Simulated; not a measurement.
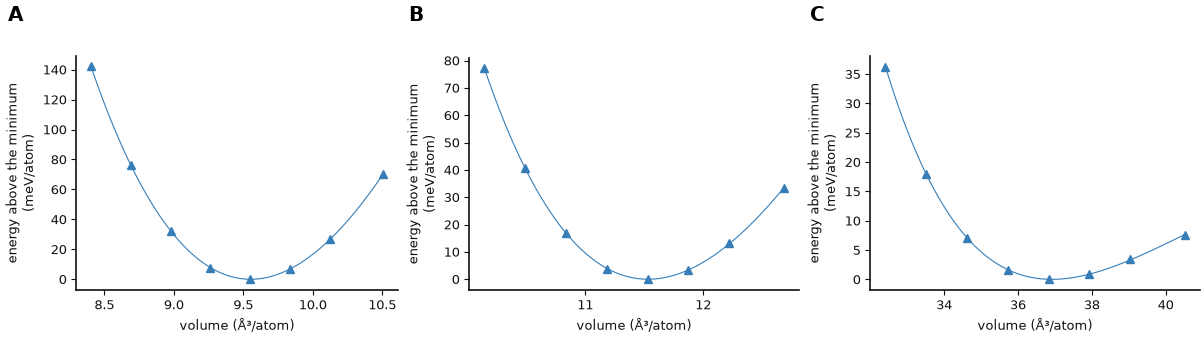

Each panel shows the energy above the minimum against volume for one of these solids: BiTeBr, P3m1 (No. 156); Si₃N₄, I-43d (No. 220); ZnF₂, P4_2/mnm (No. 136).

How it was computed, with an electronic-structure code: third-order Birch-Murnaghan fit to density functional energies at scaled volumes of the given relaxed cell, shape and atoms relaxed at each volume (as far as symmetry leaves them free); energies count from the fitted minimum; plane waves with PAW datasets, Γ-centred k mesh. Level: r2SCAN, no spin polarisation.

Which panel belongs to which solid?

A is Si₃N₄ (energy above the minimum from −0.1 meV/atom to 142.1 meV/atom, V0 9.553 Å³/atom, B0 273 GPa); B is ZnF₂ (energy above the minimum from −0.1 meV/atom to 77.2 meV/atom, V0 11.53 Å³/atom, B0 114 GPa); C is BiTeBr (energy above the minimum from 0.0 meV/atom to 36.3 meV/atom, V0 36.92 Å³/atom, B0 11.7 GPa).

For BiTeBr, limits of the calculation: pressure derivative unusual.

Run times: 24 of the runs behind this (inputs of 3 to 14 atoms) took 29 s to 2.9 min of wall time each (median 1.7 min), on 1 to 4 threads of AMD EPYC (Zen 3) or Intel Xeon at 2.5 GHz (Skylake/Cascade Lake). The hosts were shared, and the program was a development build.
